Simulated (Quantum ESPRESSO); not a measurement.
**BaZrO3: 7 runs along one coordinate**

System: BaZrO3 (Pm-3m, 5 atoms in the cell).
Method: Kohn-Sham DFT of a periodic cell, LDA, GBRV 1.5 LDA, no spin polarisation (Quantum ESPRESSO 7.5).

The 7 runs differ only in the geometry, by an even scaling of the cell at fixed fractional positions. The structure derives from an entry of the Crystallography Open Database.

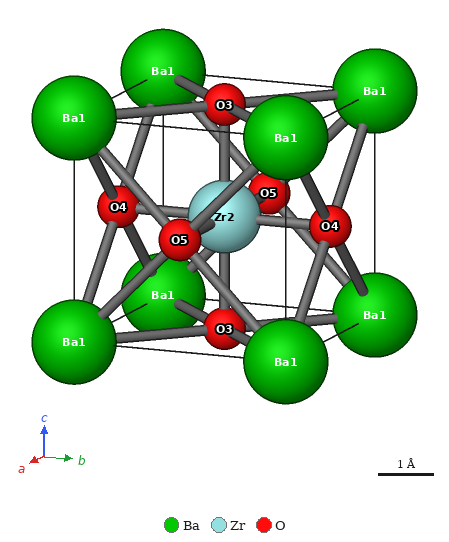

Figure 1. The structure of run 4 (ball-and-stick view of the cell of the calculation, seen slightly off an axis; atoms are numbered from 1 in the order of the input).

## Input of run 4
```
&CONTROL
  calculation = 'scf'
  prefix = 'pwscf'
  outdir = './tmp'
  pseudo_dir = './pseudo'
  tstress = .true.
  disk_io = 'nowf'
/
&SYSTEM
  ibrav = 0
  nat = 5
  ntyp = 3
  ecutwfc = 45
  ecutrho = 360
  nbnd = 28
  occupations = 'smearing'
  smearing = 'fd'
  degauss = 0.00367493
/
&ELECTRONS
  conv_thr = 1d-09
  electron_maxstep = 120
  mixing_beta = 0.5
/
ATOMIC_SPECIES
Ba   137.3270 ba_lda_v1.uspp.F.UPF
Zr    91.2240 zr_lda_v1.uspp.F.UPF
O     15.9990 o_lda_v1.2.uspp.F.UPF
CELL_PARAMETERS angstrom
   4.1913400000    0.0000000000    0.0000000000
   0.0000000000    4.1913400000    0.0000000000
   0.0000000000    0.0000000000    4.1913400000
ATOMIC_POSITIONS crystal
Ba     0.0000000000    0.0000000000    0.0000000000
Zr     0.5000000000    0.5000000000    0.5000000000
O      0.5000000000    0.5000000000    0.0000000000
O      0.5000000000    0.0000000000    0.5000000000
O      0.0000000000    0.5000000000    0.5000000000
K_POINTS automatic
6 6 6 0 0 0
```

Command:
```bash
OMP_NUM_THREADS=1 mpirun -n 2 pw.x -nk 2 -in pw.in > pw.out
```

Run 5 differs from it as follows:
```diff
-   4.1913400000    0.0000000000    0.0000000000
-   0.0000000000    4.1913400000    0.0000000000
-   0.0000000000    0.0000000000    4.1913400000
+   4.2190980275    0.0000000000    0.0000000000
+   0.0000000000    4.2190980275    0.0000000000
+   0.0000000000    0.0000000000    4.2190980275
```

## Results, with one run withheld

| run | volume per atom (Å³) | free energy per atom, from the lowest run given (meV) | pressure (GPa) | gap on the mesh (eV) |
| --- | --- | --- | --- | --- |
| 1 | 13.843 | 9.66 | 6.51 | 3.25 |
| 2 | 14.137 | 1.26 | 2.41 | 3.21 |
| 3 | 14.432 | 0.00 | −1.26 | 3.16 |
| 4 | 14.726 | 5.15 | −4.54 | 3.12 |
| 5 | 15.021 | ? | ? | ? |
| 6 | 15.315 | 32.03 | −10.09 | 3.04 |
| 7 | 15.610 | 52.57 | −12.44 | 2.99 |

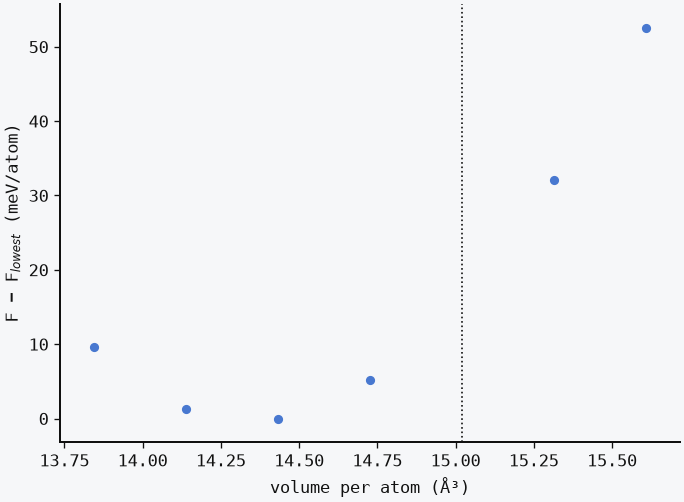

Figure 2. Free energy per atom of the runs given; the dotted line marks run 5.

What should run 5 give?

A cubic polynomial in V^(−2/3) (the Birch–Murnaghan form), fitted to the 6 runs given, misses them by at most 0.01 meV per atom. With x = V^(−2/3) − 0.16698 Å⁻², it reads F = 3.383 − 3015.7 x + 6.0894e+05 x² + 1.0769e+06 x³ (meV per atom). At run 5 it gives 16.06 meV per atom, and the run itself gives 16.06. The slope of the fit gives a pressure −dF/dV of −7.36 GPa there, and the run prints −7.47 GPa. The two needn't agree exactly: the fit is approximate, and the printed stress carries an error of its own. The fit has its minimum at 14.338 Å³ per atom, where V d²F/dV² gives 176 GPa: the bulk modulus at this level, since symmetry fixes the shape and the positions. The gap on the mesh goes, without turning, from 3.25 eV in run 1 to 2.99 eV in run 7; run 5 has 3.08 eV. These are gaps of this functional on this mesh, which can miss the band edges; they aren't the measured gap.

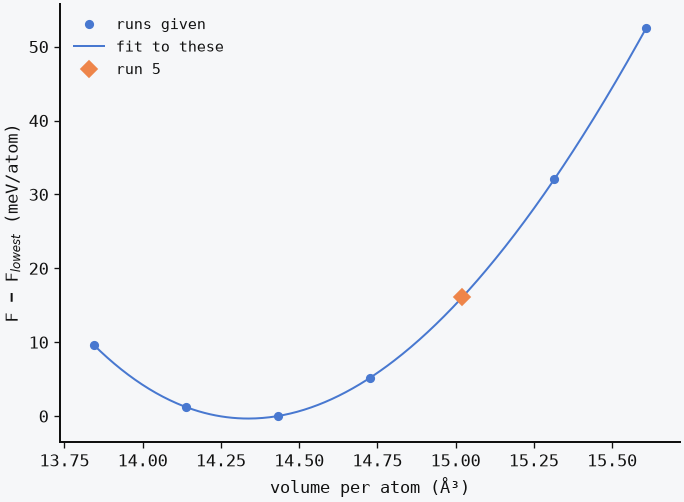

Figure 3. The fit and the withheld run.

## Some lines of the output (run 5)
```
[...]
     total energy              =    -267.13660529 Ry
     total energy              =    -267.31578375 Ry
     total energy              =    -267.31785729 Ry
     total energy              =    -267.31824951 Ry
     total energy              =    -267.31828564 Ry
     total energy              =    -267.31828143 Ry
     total energy              =    -267.31828493 Ry
     total energy              =    -267.31828489 Ry
     total energy              =    -267.31828492 Ry
     the Fermi energy is    11.1843 ev
!    total energy              =    -267.31828492 Ry
     The total energy is F=E-TS. E is the sum of the following terms:
     Computing stress (Cartesian axis) and pressure
          total   stress  (Ry/bohr**3)                   (kbar)     P=      -74.72
```

Notes on the run: negative rho.

Time and hardware: 7 timed runs behind this (LDA single point; inputs of 5 atoms) needed 47 to 60 s of wall time each (median 52 s), on 2 MPI ranks of AMD EPYC 7571. The hosts were shared with other jobs, which can slow a run.
